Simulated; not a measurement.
Ti8Si16B (cell with a defect)

The calculation's input:

```
crystal:
  lattice:
    - [4.8077378224, 4.1351811263, 4.2795976061]
    - [-4.8077378224, 4.1351811263, -4.2795976061]
    - [-4.8077378224, -4.1351811263, 4.2795976061]
  atoms:
    - { symbol: Ti, position: [0.5, 0.375, 0.375] }
    - { symbol: Ti, position: [0.5, 0.875, 0.875] }
    - { symbol: Ti, position: [0.0, 0.125, 0.625] }
    - { symbol: Ti, position: [0.0, 0.625, 0.125] }
    - { symbol: Ti, position: [0.0, 0.25, 0.25] }
    - { symbol: Ti, position: [0.0, 0.75, 0.75] }
    - { symbol: Ti, position: [0.5, 0.0, 0.5] }
    - { symbol: Ti, position: [0.5, 0.5, 0.0] }
    - { symbol: Si, position: [0.3368244589, 0.9618244589, 0.125] }
    - { symbol: Si, position: [0.3368244589, 0.4618244589, 0.625] }
    - { symbol: Si, position: [0.8368244589, 0.7118244589, 0.375] }
    - { symbol: Si, position: [0.8368244589, 0.2118244589, 0.875] }
    - { symbol: Si, position: [0.6631755411, 0.2881755411, 0.125] }
    - { symbol: Si, position: [0.6631755411, 0.7881755411, 0.625] }
    - { symbol: Si, position: [0.1631755411, 0.0381755411, 0.375] }
    - { symbol: Si, position: [0.1631755411, 0.5381755411, 0.875] }
    - { symbol: Si, position: [0.6631755411, 0.9131755411, 0.25] }
    - { symbol: Si, position: [0.6631755411, 0.4131755411, 0.75] }
    - { symbol: Si, position: [0.1631755411, 0.6631755411, 0.5] }
    - { symbol: Si, position: [0.1631755411, 0.1631755411, 0.0] }
    - { symbol: Si, position: [0.3368244589, 0.5868244589, 0.25] }
    - { symbol: Si, position: [0.3368244589, 0.0868244589, 0.75] }
    - { symbol: Si, position: [0.8368244589, 0.3368244589, 0.5] }
    - { symbol: Si, position: [0.8368244589, 0.8368244589, 0.0] }
    - { symbol: B, position: [0.7634407367, 0.0110309151, 0.9839042902] }
basis:
  ecutwfc: 420
  xc_grid: 2
kpoints:
  mp_grid: { grid: [4, 4, 4], shift: [0.5, 0.5, 0.5] }
hamiltonian:
  xc: pbe
scf:
  occupations: { method: gaussian, width: 0.1 }
output:
  forces: true
  stress: false
  eigenvalues: true
  write_density: true
  write_potential: true
  elf: true
  volumetric_format: npy
relax:
  adjacent_minimum: "off"
  f_tol: 0.02
  max_steps: 60
```

Command:

```sh
dft run input.yaml --threads 4 --pin off --max-ram 10240MiB --backend cpu --events-out ev --progress --plain --runs-dir out
```

The fields are those of the run's last geometry, not of the input's.

Computed without spin polarisation.

Method: DFT PBE, scalar-relativistic, plane waves, PAW.

Core electrons are frozen (PAW), and the valence fields are smoothed inside the atomic spheres.

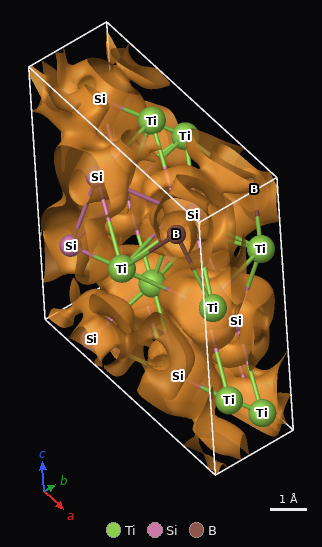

Figure 1. Isosurface of the electron localisation function at 0.6 (orange), seen slightly off an axis. Only the valence region is drawn (cores and ρ < 0.01 e/Å³ removed). Sticks mark near contacts.

**What do the ELF domains correspond to?**

The ELF exceeds this value in one network that runs through the whole crystal, counted in one cell of 25 atoms. Regions shared between cells count once. Profiles from the grid: Si–B (2.00 Å): the ELF peaks at about 0.80 between the atoms. Si–Si (2.38 Å): the ELF peaks at about 0.80 between the atoms.

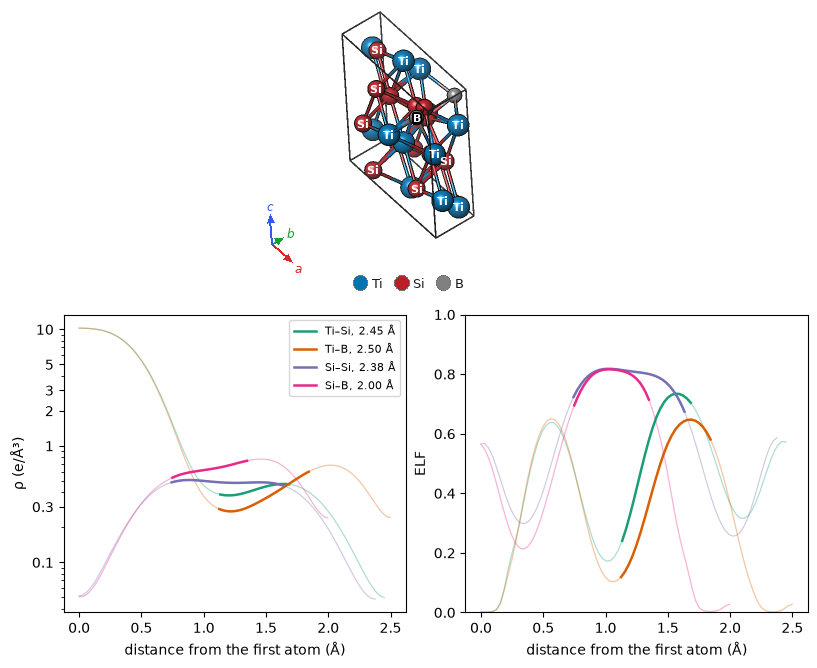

Figure 2. Valence pseudo-density and electron localisation function along straight lines between neighbouring atoms. Thin, pale parts lie inside the atomic spheres. The structure is drawn too.

**What can be read from the curves?**

Ti–Si (2.45 Å): ρ is about 0.38 e/Å³ halfway; the ELF peaks at about 0.75 in the valence shell of Si, 0.9 Å from its nucleus, and is about 0.35 at the midpoint.
Ti–B (2.50 Å): ρ is about 0.28 e/Å³ halfway; the ELF peaks at about 0.65 in the valence shell of B, 0.8 Å from its nucleus, and is about 0.25 at the midpoint.
Si–Si (2.38 Å): ρ is about 0.48 e/Å³ halfway; the ELF peaks at about 0.80 between the atoms.
Si–B (2.00 Å): the density is about 0.62 e/Å³ at the midpoint; the ELF peaks at about 0.80 between the atoms.

**Does the calculation give a band gap?**

It has no gap at the Fermi level at this level of theory.

Cost: the PBE relaxation behind this (25 atoms in its input) took 16 min of wall time on 4 threads of Intel Xeon at 2.5 GHz (Skylake/Cascade Lake), with a peak memory of 1.7 GiB. The host was shared with other jobs. The program was a development build.
